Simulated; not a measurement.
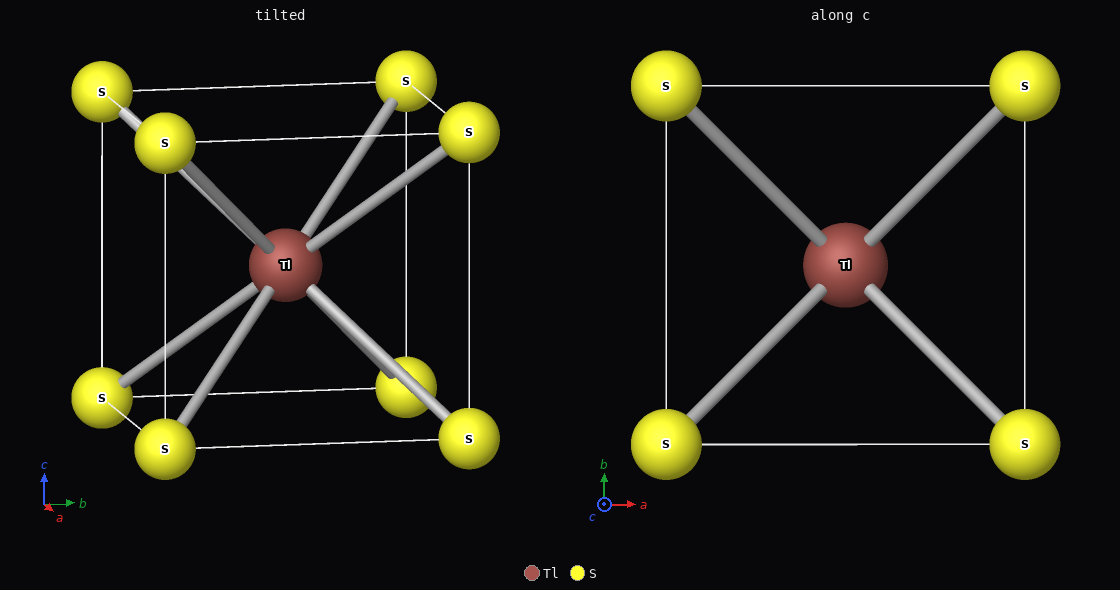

Ball-and-stick drawing of the structure, looking slightly off an axis and along the c axis. Thin lines show the conventional unit cell, with boundary atoms drawn in all their periodic places.

TlS, space group Pm-3m (No. 221), a = 3.31 Å, b = 3.31 Å, c = 3.31 Å, α = 90.00°, β = 90.00°, γ = 90.00°.

Theory: DFT PBE+D3(BJ), scalar-relativistic, plane waves, PAW. Numerical settings: a 420 eV plane-wave basis, a 14×14×14 sampling of the Brillouin zone, Gaussian smearing of 0.15 eV, no spin polarisation.

What is the band gap, if any?

A metal: bands cross the Fermi level.

Would the cell expand or shrink if it could?

The computed pressure is 18.6 GPa (compressed: it would expand).

The initial geometry was a structure listed in the Materials Project. The cell was then strained or its atoms displaced on purpose. It was the input of a calculation with the program.

At this level of theory the cell isn't at rest (compressed, at 19 GPa), so its distances can differ from those at equilibrium, the more so the softer the solid.

Run time: the PBE+D3(BJ) single point behind this (2 atoms in its input) needed 2.4 s on one thread (processor not recorded). Launch command: `dft run input.yaml --threads 1 --pin off --max-ram 1228MiB --backend cpu --events-out ev --progress --plain --runs-dir out`. The program was a development build.
